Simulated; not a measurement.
Consider CaCd2As2.

Space group P-3m1; the calculation finds a residual pressure of about 2 GPa at this fixed cell.

```
Ca Cd As
1.0
     4.39100    0.00000    0.00000
    -2.19550    3.80272    0.00000
     0.00000    0.00000    7.18400
Ca Cd As
1 2 2
Direct
  0.00000 0.00000 0.00000
  0.33333 0.66667 0.63310
  0.66667 0.33333 0.36690
  0.33333 0.66667 0.23820
  0.66667 0.33333 0.76180
```

All numbers below come from DFT PBE, scalar-relativistic, plane waves, PAW.

**What makes up the frontier states of this crystal?**

It is gapped, with a Kohn–Sham gap of 0.29 eV at the computed k-points.
- The top of the valence band: As 4p (95 %) by Löwdin projection on a minimal orbital set; in space As about 80 %, Cd about 15 % and Ca little.
- The bottom of the conduction band: Cd 5s (60 %), As 4s (20 %) and Ca 4s (10 %) by Löwdin projection on a minimal orbital set; in space Cd about 50 %, As about 45 % and Ca little.

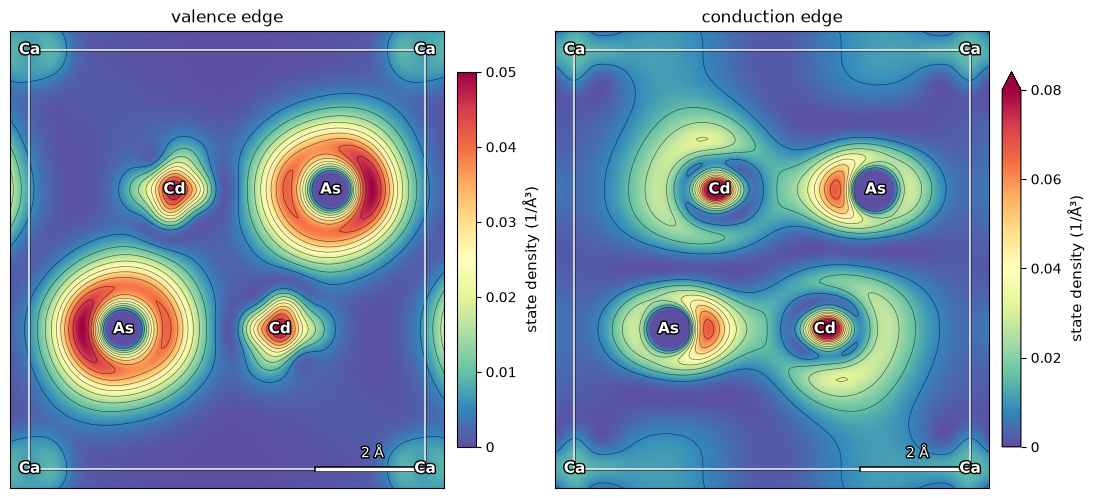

Computed densities of these states (windows −0.6 to 0.0 eV and +0.3 to +0.9 eV about the valence-band maximum) on the (110) plane of the conventional cell.

The plotted fields are those of the smooth pseudo-waves, so they aren't physical inside the PAW spheres.

Timing: of two timed runs behind this (inputs of 5 atoms), the shorter needed 19 s of wall time and the longer 46 s, on 2 threads of Arm Neoverse N1. Launch command: `dft run input.yaml --threads 2 --pin off --max-ram 4096MiB --backend cpu --events-out ev --progress --plain --runs-dir out`. The hosts were shared, so the times are rough. The program was a development build.
